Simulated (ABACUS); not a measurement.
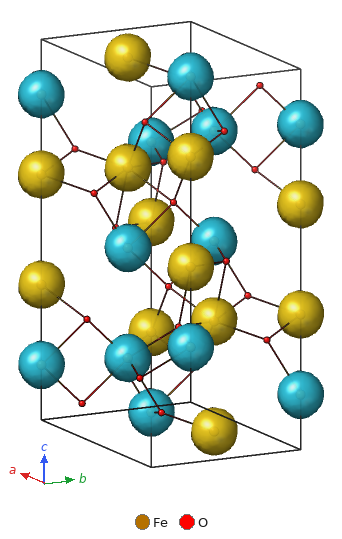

Figure. Fe$_{2}$O$_{3}$. Isosurfaces of the spin density (up minus down) at +0.4 (yellow) and −0.4 e/Å³ (cyan), seen at an oblique angle. Sticks mark near contacts.

Space group R-3c; spin-polarised.

The calculation used Kohn-Sham DFT of a periodic cell, PBE, PseudoDojo NC SR 0.4.1 PBE standard (ABACUS).

Core electrons are replaced by pseudopotentials, and the valence fields are smoothed inside the atomic spheres.

**Which atoms carry the moments, and with what signs?**

The largest spin moments sit on Fe: +3.8 μB (×6) and −3.8 μB (×6) in one cell of 30 atoms: antiferromagnetic in this solution, which needn't be the ground state, with some nearest magnetic neighbours parallel and some opposed. The cell of the calculation (10 atoms) carries 0.0 μB of net spin moment.

The PBE single point behind this (10 atoms in its input) took 68 s of wall time on 4 MPI ranks of Intel Xeon 6975P-C (Granite Rapids). The host was shared with other jobs, which can slow a run.
